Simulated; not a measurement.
The coordinates of a crystal:

Space group I4/mmm (No. 139). a = 4.352 Å, b = 4.352 Å, c = 10.226 Å, α = 90.00°, β = 90.00°, γ = 90.00°
```json
{"atom": "Sr", "site": "2a", "symmetry": "4/mmm", "x": "0.0000", "y": "0.0000", "z": "0.0000"}
{"atom": "As", "site": "4e", "symmetry": "4mm", "x": "0.5000", "y": "0.5000", "z": "0.1241"}
{"atom": "Pd", "site": "4d", "symmetry": "-4m2", "x": "0.0000", "y": "0.5000", "z": "0.2500"}
```

Q: Give a crystallographic description of this input.

A: The structure is one of SrAs2Pd2. It belongs to space group I4/mmm (No. 139) and has a body-centred tetragonal lattice. The arrangement is known as ThCr₂Si₂ type. The cell holds 10 atoms (2 Sr, 4 As, 4 Pd), Z = 2. Each Sr atom is coordinated by ten As and eight Pd (3.33 to 3.84 Å to As, 3.36 Å to Pd). Each As atom has five Sr, four Pd and one As (3.33 to 3.84 Å to Sr, 2.53 Å to Pd, 2.54 Å to As) around it. The bonds build a three-dimensional framework.

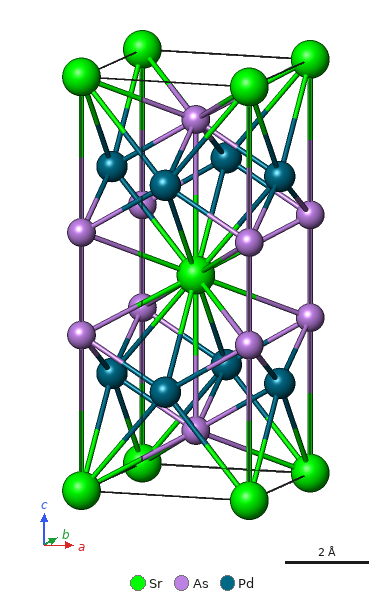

Ball-and-stick representation of a periodic structure, projected slightly off an axis. The conventional unit cell is outlined; an atom on or near a face, edge or corner is repeated at each equivalent position.

The cell started as a structure listed in the Materials Project. The picture shows the end point of a geometry optimisation with DFT PBEsol, scalar-relativistic, plane waves, PAW.

Time and hardware: the PBEsol cell relaxation behind this (5 atoms in its input) took 1.7 min of wall time on 2 threads of Intel Xeon Platinum 8375C (Ice Lake), with a peak memory of 0.89 GiB. Command: `dft run input.yaml --threads 2 --pin off --max-ram 7168MiB --backend cpu --events-out ev --progress --plain --runs-dir out`. The host was shared, so the time is rough. The program was a development build.
